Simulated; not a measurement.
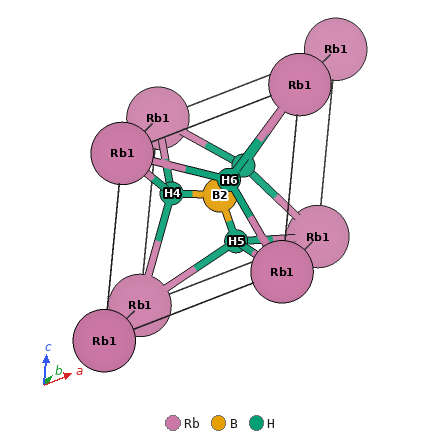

The system is RbBH4 (F-43m, No. 216; 6 atoms in the cell); the picture shows the reference structure. The energy is mapped over volume and the cell's shape. First axis: volume per atom. Second axis: c/a of the conventional cell. Nothing is relaxed (fractional coordinates fixed). The grid has 7 × 7 points. Points are written as (first, second). Energies: meV/atom, counted from the lowest grid point. Method: DFT PBE, scalar-relativistic, plane waves, PAW. Settings: cutoff 520 eV, k-mesh 6×6×6, gaussian smearing 0.05 eV, no spin polarisation.

Its coordinates:

```xyz
6
Lattice="0.0000 3.5150 3.5150 3.5150 0.0000 3.5150 3.5150 3.5150 0.0000" Properties=species:S:1:pos:R:3 pbc="T T T"
Rb    0.0000    0.0000    0.0000
B     3.5150    3.5150    3.5150
H     4.2258    4.2258    4.2258
H     4.2258    2.8043    2.8043
H     2.8043    2.8043    4.2258
H     2.8043    4.2258    2.8043
```

Range: volume per atom from 12.16 to 16.79 Å³; c/a of the conventional cell from 0.886 to 1.128.

**What will the energy surface look like?**

The lowest grid point is at (14.48 Å³, 1.000). It is the only kind of minimum in the scanned range. The highest grid point, (12.16 Å³, 0.886), lies 70.8 meV/atom above the lowest. Round the minimum the two coordinates are nearly uncoupled. The gap on the k-mesh is 6.1 eV at the lowest point and runs from 5.0 to 6.2 eV over the map.

| c/a of the conventional cell ↓, volume per atom → | 12.16 | 12.93 | 13.71 | 14.48 | 15.25 | 16.02 | 16.79 |
| --- | --- | --- | --- | --- | --- | --- | --- |
| 1.128 | 67.6 | 37.2 | 20.7 | 15.2 | 18.2 | 28.1 | 43.3 |
| 1.084 | 57.3 | 27.7 | 11.9 | 6.8 | 10.2 | 20.3 | 35.8 |
| 1.041 | 51.1 | 22.0 | 6.5 | 1.7 | 5.4 | 15.7 | 31.3 |
| 1.000 | 48.9 | 20.0 | 4.7 | 0.0 | 3.7 | 14.1 | 29.8 |
| 0.961 | 51.2 | 22.1 | 6.6 | 1.8 | 5.4 | 15.7 | 31.4 |
| 0.923 | 58.3 | 28.5 | 12.5 | 7.3 | 10.6 | 20.6 | 36.0 |
| 0.886 | 70.8 | 39.9 | 23.0 | 17.0 | 19.7 | 29.2 | 44.2 |

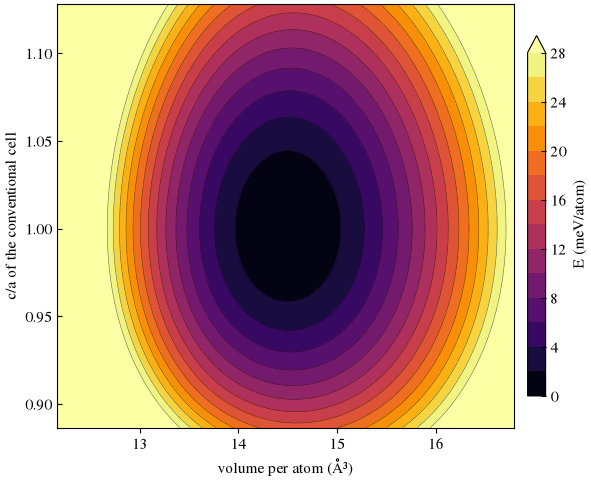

Drawn: filled contours, one colour for all values above the top of the scale. Between grid points the surface is interpolated.

Each point was launched as `dft run input.yaml --threads 1 --pin off --max-ram 2048MiB --backend cpu --events-out ev --progress --plain --runs-dir out`. The whole map (49 points run) took 4.3 min on 1 thread of Arm Neoverse V1, on a shared host.
